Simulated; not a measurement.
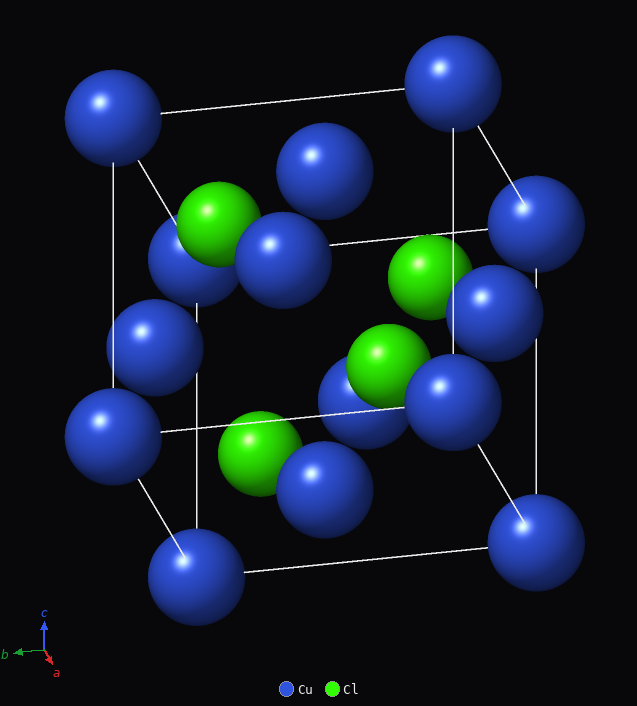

Figure: spheres-only view from a general direction. One conventional unit cell is framed, with atoms on its boundary repeated.

CuCl, space group F-43m (No. 216), a = 5.36 Å, b = 5.36 Å, c = 5.36 Å, α = 90.00°, β = 90.00°, γ = 90.00°.

Level of theory: DFT r2SCAN, scalar-relativistic, plane waves, PAW. Settings were wavefunction cutoff 500 eV, k-points about 0.17 Å⁻¹ apart, Gaussian smearing of 0.05 eV, no spin polarisation.

> Classify it as metallic or gapped, with the value.

A semiconductor at this level, with a gap of 0.97 eV on the k-mesh (the true edges may lie between mesh points, so the gap can be somewhat smaller).

Source of the structure: a structure as deposited in the Crystallography Open Database. The atoms were relaxed in a fixed cell with DFT r2SCAN, scalar-relativistic, plane waves, PAW.

The r2SCAN elastic-constant run behind this (2 atoms in its input) needed 33 s of wall time on 4 threads of Intel Xeon 6975P-C (Granite Rapids), with a peak memory of 0.77 GiB. The host was shared, so the time is rough. The program was a development build.
